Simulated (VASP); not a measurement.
The compound is MgTe (space group P6_3mc, No. 186), taken as coordinates from a relaxation with VASP Kohn-Sham DFT of a periodic cell, revPBE, VASP PAW PBE potentials, recommended (VASP 6.6.1).

Space group P6_3mc (No. 186). a = 4.646 Å, b = 4.646 Å, c = 7.558 Å, α = 90.00°, β = 90.00°, γ = 120.00°
```csv
atom,site,symmetry,x,y,z
Te,2b,3m.,0.6667,0.3333,0.8808
Mg,2b,3m.,0.6667,0.3333,0.5042
```

Bonds are taken as Mg–Te below 3.2 Å. Atoms with one bond or none are removed and atoms with two bonds are replaced by edges, until no such atom is left.

Derive the underlying net.

The result is a uninodal 4-connected, three-periodic net: Te and Mg are 4-connected nodes. It is the lon net, known from lonsdaleite, wurtzite and tridymite. It is a single net, without interpenetration.

```tsv
node	links	point symbol	coordination sequence
Te and Mg	4	6⁶	4 12 25 44 67
```

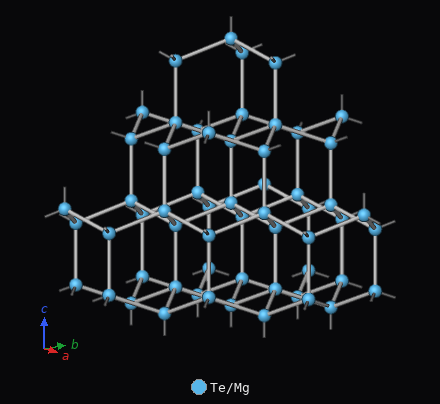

Nodes are coloured by topological kind. Short stubs are edges that leave the cut-out.

Time and hardware: the revPBE cell relaxation behind this (4 atoms in its input) took 5.7 min of wall time on one MPI rank of Intel Xeon Platinum 8488C (Sapphire Rapids). The command was `mpirun -np 1 vasp_std > vasp.out`. The host was shared with other jobs, which can slow a run.
